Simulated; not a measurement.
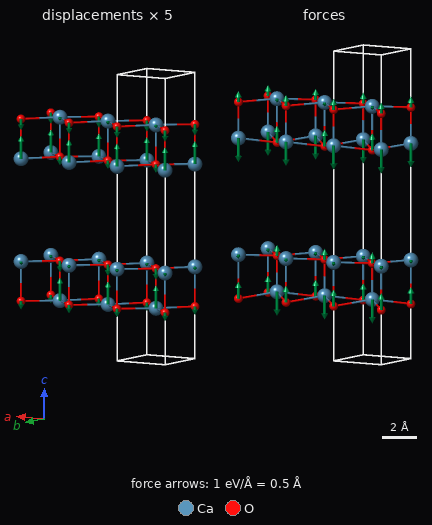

Left: a symmetric starting cell of CaO, with green arrows for the displacements applied to it (without the part that the change of the cell carries along). Right: the displaced structure with the computed forces. Besides, the cell is strained by +8.2 % along c and −0.8 % across it (volume +6.5 %). A ball-and-stick model of the conventional cell (2 times the calculation's cell), repeated 3 × 1 × 1 with one cell outlined, seen from a free direction. Lengths and directions refer to the drawn axes.

These are results of DFT PBEsol, scalar-relativistic, plane waves, PAW, not measurements. Settings: plane-wave cutoff 420 eV; k-point mesh 12 × 12 × 12; occupations gaussian; smearing width 0.02 eV; no spin polarisation.

Describe the distortion and the response.

Answer. Atoms are displaced by up to 0.28 Å (root mean square over those that move 0.16 Å) relative to the cell. No relaxation follows. The starting cell wasn't computed here and needn't be at equilibrium, so the pressure needn't be due to the change alone. Some distances before and after: Ca–O 2.359 → 2.145 to 2.611 Å. The space group (tolerance 0.01 Å) goes from I4/mmm (No. 139) to I4mm (No. 107). The pressure is −0.6 GPa (not all of it need come from the change, since the unchanged cell can be under pressure at this level too). The principal stresses (compression positive) are 1.4 GPa along c and −1.6 GPa across it. The largest force is 2.9 eV/Å, on a Ca atom. The forces mostly point back along the displacements (cosine −0.94).

Cost: the PBEsol single point behind this (4 atoms in its input) needed 57 s of wall time on one thread (processor not recorded). Launch command: `dft run input.yaml --threads 1 --pin off --max-ram 1331MiB --backend cpu --events-out ev --progress --plain --runs-dir out`. The program was a development build.
